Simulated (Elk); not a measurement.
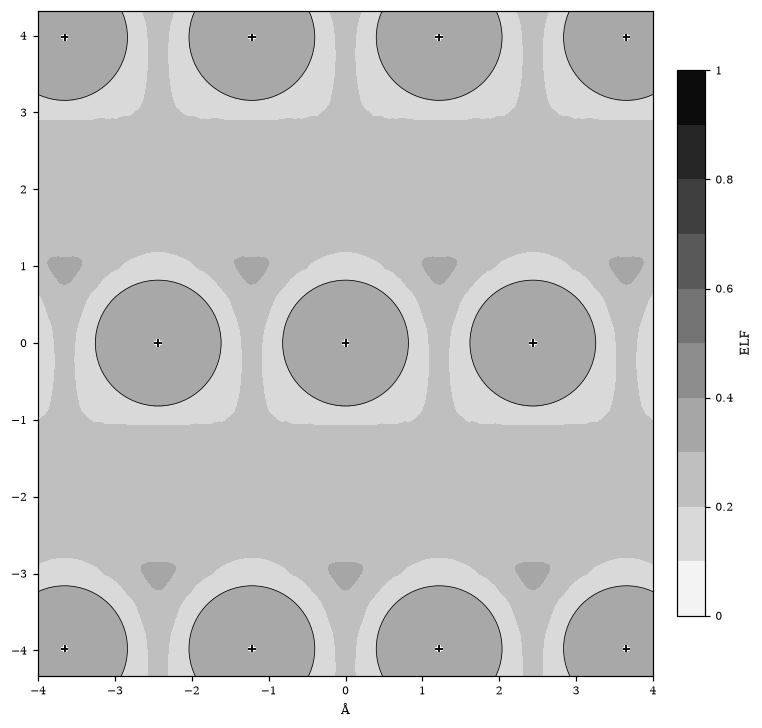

The electron localisation function on a plane through atoms (crosses mark nuclei in the plane; grey discs cover the cores).

The calculation used Kohn-Sham DFT of a periodic cell, PBEsol, APW+lo converged (Elk).

Candidates:
A. Rh, a = 2.73 Å, b = 2.73 Å, c = 4.43 Å, α = 90.00°, β = 90.00°, γ = 120.00°. Space group P6₃/mmc; a structure from a database of computed crystals, not necessarily the ambient phase.
B. Zn, a = 2.67 Å, b = 2.67 Å, c = 4.97 Å, α = 90.00°, β = 90.00°, γ = 120.00°. Space group P6₃/mmc.
C. Cu, a = 2.44 Å, b = 7.95 Å, c = 2.48 Å, α = 90.00°, β = 90.00°, γ = 90.00°. Space group Cmcm; a structure from a database of computed crystals, not necessarily the ambient phase.

**Which candidate gave the map?**

Candidate C: Cu on the (001) plane of the conventional cell, which holds Cu. Cu–Cu (2.44 Å): the ELF is about 0.20 at the midpoint; no localised pair shows between them.

Time and hardware: 3 timed runs behind this (PBEsol single point; inputs of 2 atoms) needed 90 s to 6.2 min of wall time each, on 2 threads of Arm Neoverse V1 or Arm Neoverse V2. Launch command: `OMP_NUM_THREADS=2 elk`. The hosts were shared with other jobs, which can slow a run.
